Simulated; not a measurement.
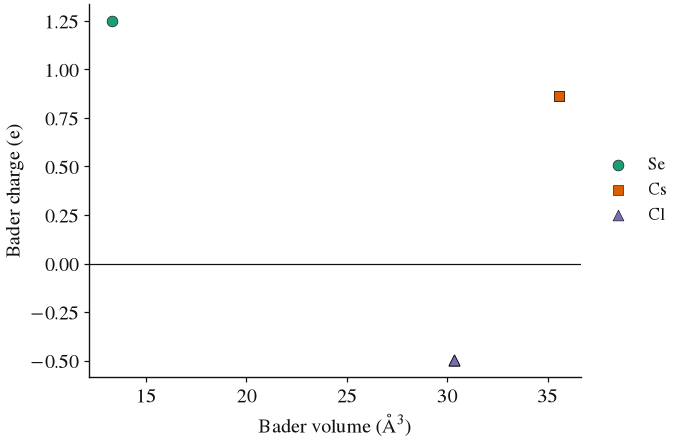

Bader charges of the atoms (positive: electrons lost), against the volumes of their basins.

Structure: Cs₂SeCl₆, space group Fm-3m (No. 225), 9 atoms in the cell.

Computed with an electronic-structure code: DFT with PBE, PAW plane waves, no spin polarisation, 5×5×5 k mesh, 420 eV cutoff, Fermi-Dirac smearing of 0.1 eV.

What are the charges by element?

Answer. The Bader charges are Se +1.25 e, Cs +0.86 e and Cl −0.50 e. Summed over the cell, Cs gives up most (1.7 e) and Cl takes most (3.0 e).

Which atoms take the most room?

Answer. Cs has the largest basins, 35.5 Å³ on average, and Se the smallest, 13.3 Å³.

Time and hardware: the run behind this (9 atoms in its input) took 54 s (wall time) on one thread (processor not recorded). The program was a development build.
